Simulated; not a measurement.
**A point defect in Nb2O5: densities and their changes**

Supercell: a = 7.84 Å, b = 7.93 Å, c = 11.14 Å, α = 101.86°, β = 100.99°, γ = 111.15°.

Level of theory: DFT PBE, scalar-relativistic, plane waves, PAW.

Core electrons are frozen (PAW), so the maps are meaningful between the atoms, not at the nuclei.

## 1. The defect

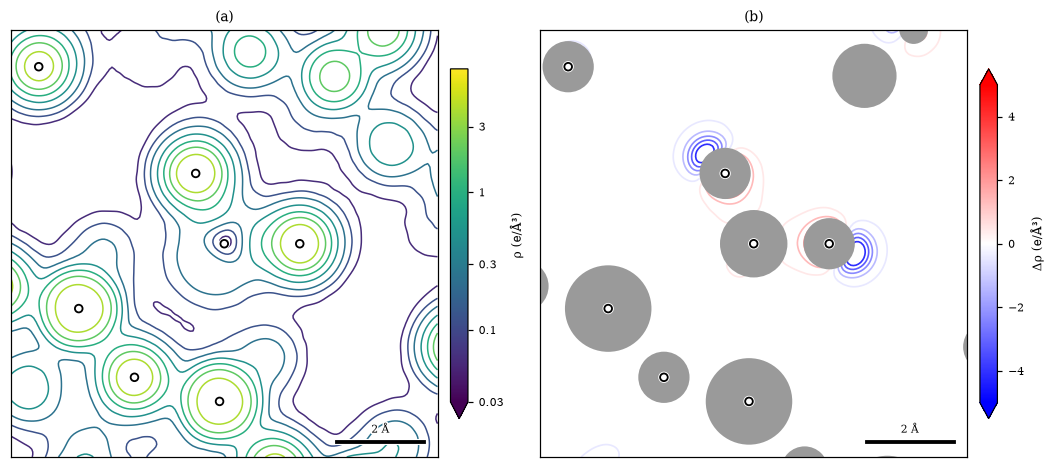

A point defect in Nb2O5, in a 42-site supercell (relaxed): (a) valence pseudo-density and (b) its difference from the perfect crystal, on a plane through the defect site (centre) and two of its neighbours; periodic copies of the defect may show near the edges. Circles mark nuclei; grey discs cover the cores in (b).

Host space group C2/m; k mesh 2×2×1, Gaussian smearing of 0.05 eV; spin-polarised. The host cell comes from a database of computed structures, not from a measurement. Periodic copies of the defect are only 7.8 Å apart, so its states may overlap. The defect started at one place with small seeded moments; other sites and spin states weren't tried.

Q: Which defect is it: an oxygen vacancy, interstitial H or interstitial Si?

A: Interstitial Si: the cell holds an extra atom off the host sites. Counted by group (filled d shells left out), the cell holds 4 valence electrons more than the perfect one, and no moment.

## 2. States near the Fermi level

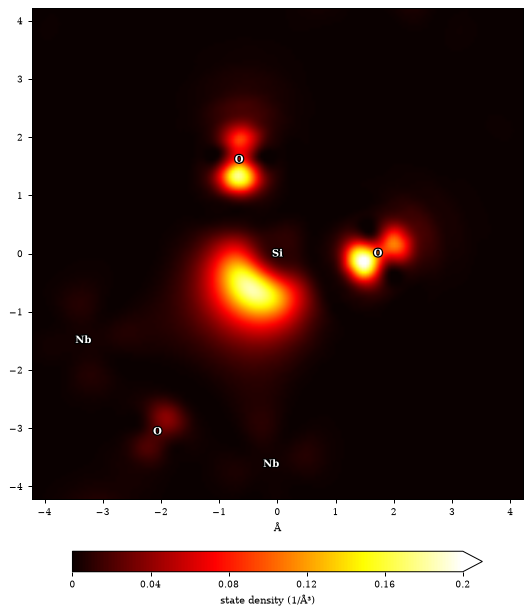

*Interstitial Si in Nb2O5 (42-site supercell, relaxed). Density of the Kohn–Sham states between −1.07 and −0.92 eV from the Fermi level, scaled to one electron: a map on a plane through the defect site (centre) and two of its neighbours; periodic copies of the defect may show near the edges.*

Q: Describe this state.

A: The summed density of these states is localised: about 90 % of it stands above the even share that like atoms far from the site hold, and about 65 % lies on the four atoms within 1.9 Å of the site, out of 43. The largest shares are on the Si atom at the site (45 %) and two O atoms 1.7 Å from the site (15 % together).
- Shares are sums over atomic cells sized by the Bader volumes.
- Projected on a minimal set of atomic orbitals, a measure other than the cells, its character is Si 3s (30 %), Si 3p (25 %) and O 2p (25 %).
- The window holds 2 spin-orbitals, filled.
- The perfect supercell's gap on this k mesh is 2.2 eV (semilocal functionals narrow gaps, and a coarse mesh can miss the band edges).

## 3. Changing the charge

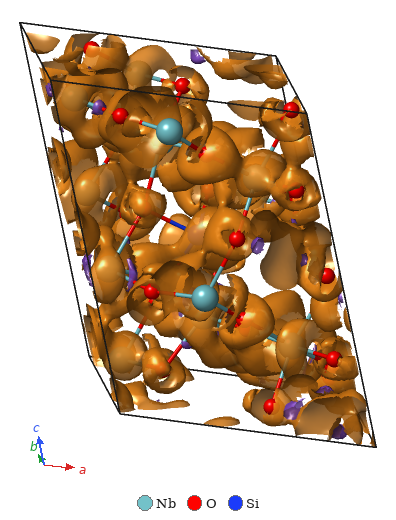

Interstitial Si in Nb2O5 (42-site supercell, charge +1 at the neutral defect's positions). Change of density from the neutral defect, for each electron removed, positive where density is lost: orange surfaces at +0.002 and purple ones at −0.002 1/Å³, in the supercell (defect at the centre) seen at an oblique angle (the regions close to the nuclei are left out). Cores are masked to 1.0 Å (Nb), 0.6 Å (O) and 0.8 Å (Si).

Host space group C2/m; k mesh 2×2×1, Gaussian smearing of 0.05 eV; spin-polarised; the charge is compensated by a uniform background, with no correction for the cell's size. The Si atom has relaxed 0.4 Å away from where it was put; distances are from its end position. The host cell comes from a database of computed structures, not from a measurement. Periodic copies of the defect are only 7.8 Å apart, so its states may overlap. The defect started at one place with small seeded moments; other sites and spin states weren't tried.

Q: Does the defect hold the charge?

A: The map is the change of the whole density, so it holds the host's screening as well as the carrier: under 10 % of it stands above the even share that like atoms far from the site hold, and about 10 % lies on the four atoms within 1.9 Å of the site, out of 43.
Shares are sums over atomic cells sized by the Bader volumes.
The moment goes from 0.0 to 0.3 μB; a value that isn't whole means levels partly filled under the smearing.
The charged cell has no gap at its Fermi level and the moment changes by less than the charge: the charge is exchanged largely with partly filled bands or levels, so in this small cell it isn't a clean charge state of the defect, whatever the isolated defect does.

Run times: 2.6 min (neutral defect), 9.8 s (perfect supercell), 3.7 min (state densities) and 3.8 min (charged defect), on 4 threads of Arm Neoverse V1, with other jobs on the host.
